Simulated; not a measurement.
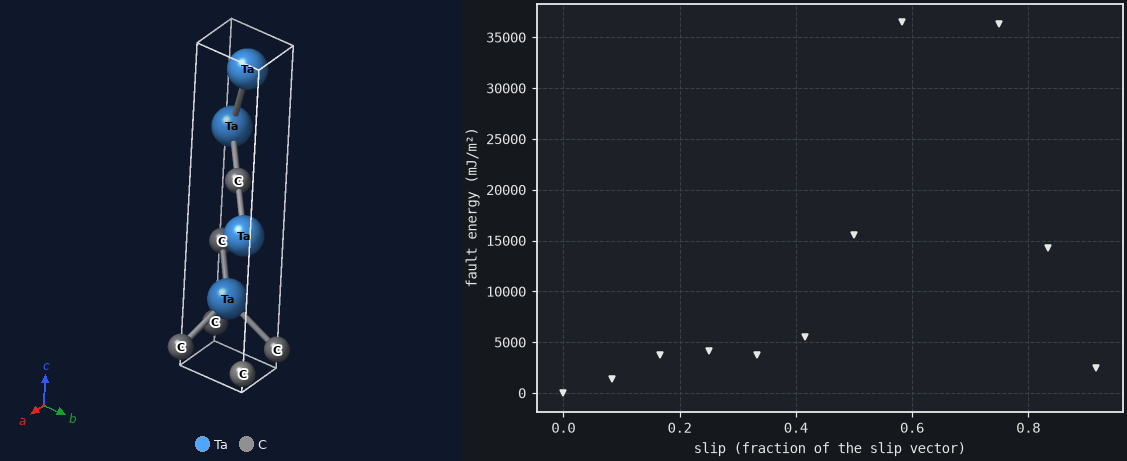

Plotted: fault energy against slip for Ta₄C₃, space group R3m (No. 160). The cell is drawn beside the plot.

Starting cell:
```xyz
7
Lattice="-3.1178 0.0000 0.0000 -1.5589 -2.7001 0.0000 1.5589 0.9000 10.2186" Properties=species:S:1:pos:R:3 pbc="T T T"
Ta   -1.4502   -0.8373    1.9418
Ta   -1.4502   -0.8373    9.6376
Ta    0.1087    0.0627    7.1430
Ta   -3.0091   -1.7373    4.6289
C    -1.4502   -0.8373    5.8942
C    -4.5680   -2.6374    0.5819
C     0.1087    0.0627    3.3104
```

Method: rigid slide of a crystal across a plane by tilting cell vector c, one fault a cell, unrelaxed, by plane-wave density functional theory with PAW datasets, free energies less that of the undisturbed cell; scalar-relativistic. Level: r2SCAN, no spin polarisation.

| setting | value |
| --- | --- |
| wave cutoff | 500 eV |
| k mesh | 14×14×4 |
| occupations | Gaussian |
| smearing width | 0.15 eV |
| k shift | (0, 0, 0) (mesh steps) |
| start | relaxed |
| height of the cut | 0 (fraction of cell vector c) |
| slip vector | (1, 1) (multiples of cell vectors a and b) |

How high is the barrier to slip, and is there a metastable fault?

Answer. The highest fault energy among the points, a lower bound to the barrier to rigid slip along this vector, is 36500 mJ/m² at slip 0.583; a local minimum of 3780 mJ/m² at slip 0.333 lies on this line, which needn't make it a metastable fault.

What does the calculation give for the spacing at cut?

Answer. 1.16 Å.

Keep in mind: atoms far too close at some points of the scan.

Run times: 11 of the runs behind this (r2SCAN single point; inputs of 7 atoms) took 27 to 33 s of wall time each (median 29 s), on 2 threads of Intel Xeon 6975P-C (Granite Rapids). Launch command: `dft run input.yaml --threads 2 --pin off --max-ram 5120MiB --backend cpu --events-out ev --progress --plain --runs-dir out`. The hosts were shared, and the program was a development build.
